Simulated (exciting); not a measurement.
# A series of single points on NbRh

System: NbRh (2 atoms in the cell).
Method: Kohn-Sham DFT of a periodic cell, PBEsol, all-electron LAPW+lo, shipped species files, no spin polarisation (exciting sodium).

The 7 runs differ only in the geometry, by an even scaling of the cell at fixed fractional positions. The structure derives from an entry of the Crystallography Open Database.

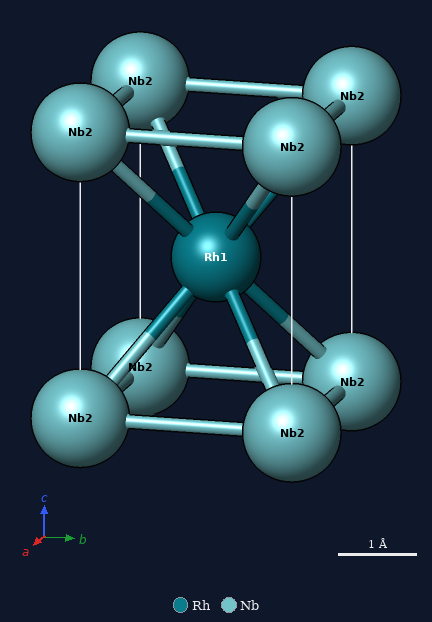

Figure 1. The structure of run 4 (ball-and-stick view of the cell of the calculation, seen slightly off an axis; atoms are numbered from 1 in the order of the input).

## Input of run 4
```
<input>
  <title>NbRh</title>
  <structure speciespath="./" tshift="false">
    <crystal scale="1">
      <basevect>5.370601646186 0.000000000000 0.000000000000</basevect>
      <basevect>0.000000000000 5.370601646186 0.000000000000</basevect>
      <basevect>0.000000000000 0.000000000000 7.197966808700</basevect>
    </crystal>
    <species speciesfile="Rh.xml" rmt="2.3">
      <atom coord="0.500000000000 0.500000000000 0.500000000000"/>
    </species>
    <species speciesfile="Nb.xml" rmt="2.3">
      <atom coord="0.000000000000 0.000000000000 0.000000000000"/>
    </species>
  </structure>
  <groundstate do="fromscratch" ngridk="9 9 7" rgkmax="9" gmaxvr="14" lmaxapw="10" lmaxmat="10" lmaxvr="8" xctype="GGA_PBE_SOL" stype="Fermi Dirac" swidth="0.00183747" nempty="18" ValenceRelativity="iora*" epsengy="1e-05" epspot="1e-05" maxscl="60" tforce="true" outputlevel="normal"/>
</input>
```

Command:
```bash
OMP_NUM_THREADS=1 exciting_smp
```

Lattice vectors (Å) and fractional positions of run 4:
```
   2.842000    0.000000    0.000000
   0.000000    2.842000    0.000000
   0.000000    0.000000    3.809000
Rh  0.500000  0.500000  0.500000
Nb  0.000000  0.000000  0.000000
```

Run 6 has the same physical settings and fractional positions; its lattice vectors (Å) are:
```
   2.879399    0.000000    0.000000
   0.000000    2.879399    0.000000
   0.000000    0.000000    3.859124
```

## Results, with one run withheld

```tsv
run	volume per atom (Å³)	free energy per atom, from the lowest run given (meV)
1	14.460	41.88
2	14.767	16.94
3	15.075	3.45
4	15.383	0.00
5	15.690	5.91
6	15.998	?
7	16.306	41.88
```

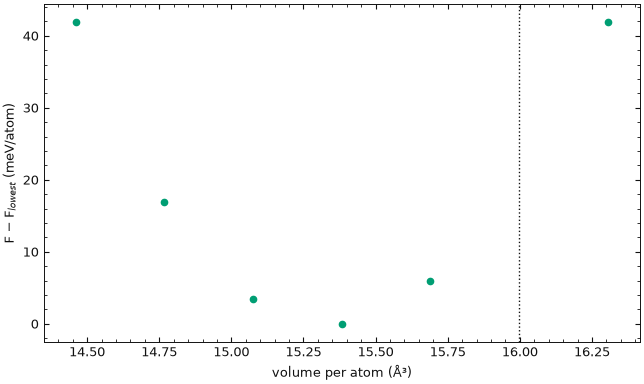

Figure 2. Free energy per atom of the runs given; the dotted line marks run 6.

What should run 6 give?

A cubic polynomial in V^(−2/3) (the Birch–Murnaghan form), fitted to the 6 runs given, misses them by at most 0.07 meV per atom. With x = V^(−2/3) − 0.16254 Å⁻², it reads F = 0.20895 + 1063.3 x + 9.9831e+05 x² + 4.2059e+05 x³ (meV per atom). At run 6 it gives 20.13 meV per atom, and the run itself gives 20.23. The fit has its minimum at 15.336 Å³ per atom, where V d²F/dV² gives 243 GPa. Cell shape and fractional positions are held, so this is the stiffness under even scaling; the relaxed bulk modulus wasn't computed.

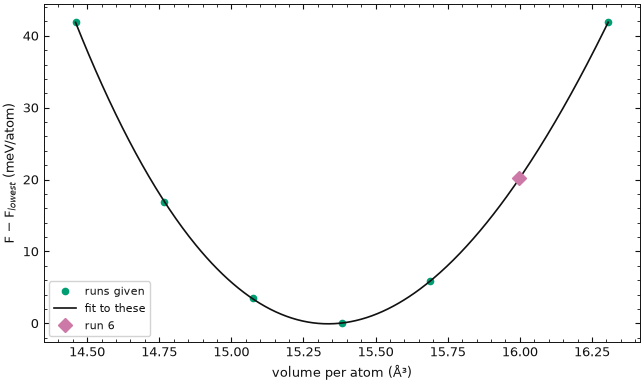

Figure 3. The fit and the withheld run.

## Some lines of the output (run 6)
```
[...]
 Total energy                               :     -8601.32675226
 Fermi energy                               :         0.44513989
 DOS at Fermi energy (states/Ha/cell)       :        41.11525105
 Absolute change in total energy   (target) :  0.630208E-03  ( 0.100000E-04)
 Total energy                               :     -8601.32675375
 Fermi energy                               :         0.44513987
 DOS at Fermi energy (states/Ha/cell)       :        41.11534494
 Absolute change in total energy   (target) :  0.149638E-05  ( 0.100000E-04)
 Total energy                               :     -8601.32674680
 Fermi energy                               :         0.44513988
 DOS at Fermi energy (states/Ha/cell)       :        41.11532133
 Absolute change in total energy   (target) :  0.695617E-05  ( 0.100000E-04)
 Total energy                               :     -8601.32674514
 DOS at Fermi energy (states/Ha/cell)       :        41.11531288
```

Wall-clock times with 2 atoms in the input: PBEsol equation of state (6 runs), 2 to 2.8 min each; PBEsol single point, 2.4 min. They ran on one thread of Intel Xeon at 2.5 GHz (Skylake/Cascade Lake). The times give a sense of scale, and aren't a controlled comparison. The hosts were shared with other jobs.
